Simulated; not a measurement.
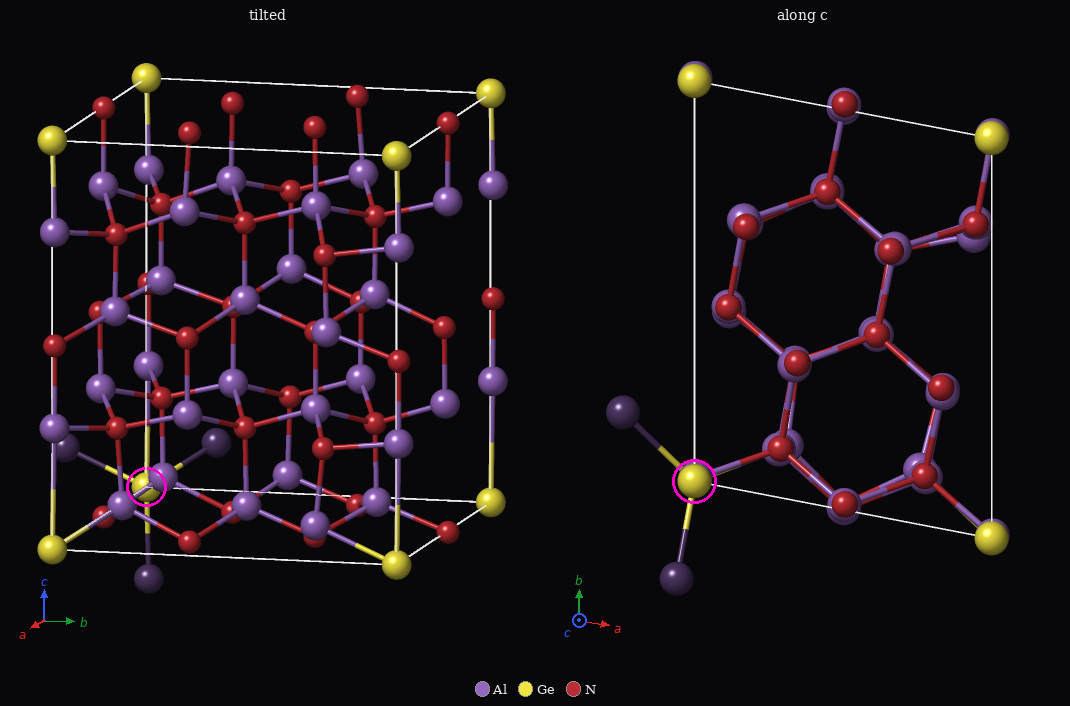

The image is a ball-and-stick drawing of a crystal, viewed slightly off an axis and along the c axis. The lines enclose the cell (the run's own, in a reduced setting); boundary atoms appear with their images. The neighbours of the ringed atom that lie outside the box are added in fainter colours.

Cell parameters: a = 6.226 Å, b = 8.236 Å, c = 9.962 Å, α = 90.00°, β = 90.00°, γ = 100.89°.

The composition is Al24GeN23.

> Which atoms are bonded to N?

Each N has four Al in a distorted tetrahedral arrangement at about 1.8 to 2.0 Å.

> Does the bonding give isolated units, chains, sheets or a framework?

The bonds build a three-dimensional framework.

The structure was taken from a structure as deposited in the Crystallography Open Database, repeated into a supercell with a point defect put in. The atoms were relaxed in a fixed cell with DFT, PBE, plane-wave PAW, scalar-relativistic.

At this level of theory the cell isn't at rest (compressed, at 10 GPa), so its distances can differ from those at equilibrium, the more so the softer the solid.

Timing: the run behind this (48 atoms in its input) needed 10 min of wall time on one thread of Arm Neoverse V2, with a peak memory of 1.4 GiB. Command: `dft run input.yaml --threads 1 --pin off --max-ram 3072MiB --backend cpu --events-out ev --progress --plain --runs-dir out`. The host was shared, so the time is rough. The program was a development build.
